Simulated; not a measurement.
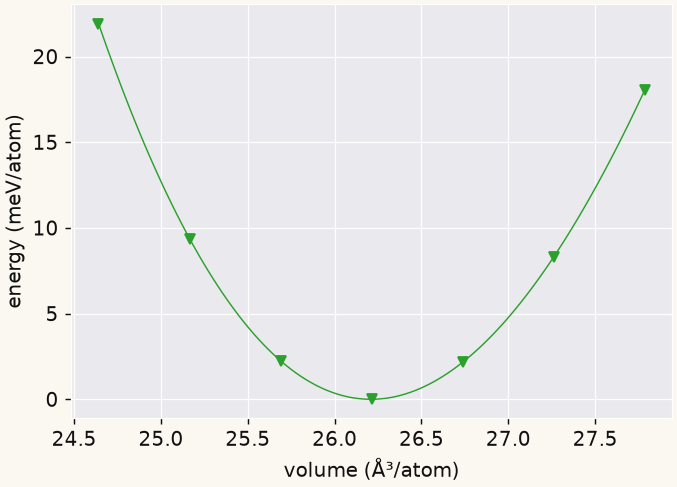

Plotted: energy against volume for Sb, space group Im-3m (No. 229).

Starting cell:
```cif
data_structure
_symmetry_space_group_name_H-M 'P 1'
_symmetry_Int_Tables_number 1
_cell_length_a 3.2413
_cell_length_b 3.2413
_cell_length_c 3.2413
_cell_angle_alpha 109.471
_cell_angle_beta 109.471
_cell_angle_gamma 109.471
_cell_volume 26.21
loop_
_atom_site_label
_atom_site_type_symbol
_atom_site_fract_x
_atom_site_fract_y
_atom_site_fract_z
_atom_site_occupancy
Sb1 Sb 0.00000 0.00000 0.00000 1
```

Method: plane-wave DFT, no spin polarisation; energies at scaled volumes of the given cell, shape and fractions fixed, counted from the fit's minimum, third-order Birch-Murnaghan fit. Level: PBEsol.

| setting | value |
| --- | --- |
| k mesh | 10×10×10 |
| occupations | Fermi–Dirac |
| smearing width | 0.05 eV |
| potentials | built-in PAW |
| wave cutoff | 420 eV |
| density cutoff | 1680 eV |

From this curve and the settings, what does the calculation give for the pressure at the same points?

The pressure falls from 4.72 GPa at volume 24.64 Å³/atom to −3.48 GPa at 27.79 Å³/atom, and changes sign near 26.21 Å³/atom.

```tsv
volume (Å³/atom)	pressure (GPa)
24.64	4.72
25.16	2.98
25.69	1.41
26.21	-0.01
26.74	-1.29
27.26	-2.45
27.79	-3.48
```

Cost: a run of the PBEsol equation of state behind this took 14 s (wall time) on one thread of Intel Xeon at 2.3 GHz. The host was shared with other jobs. The program was a development build.
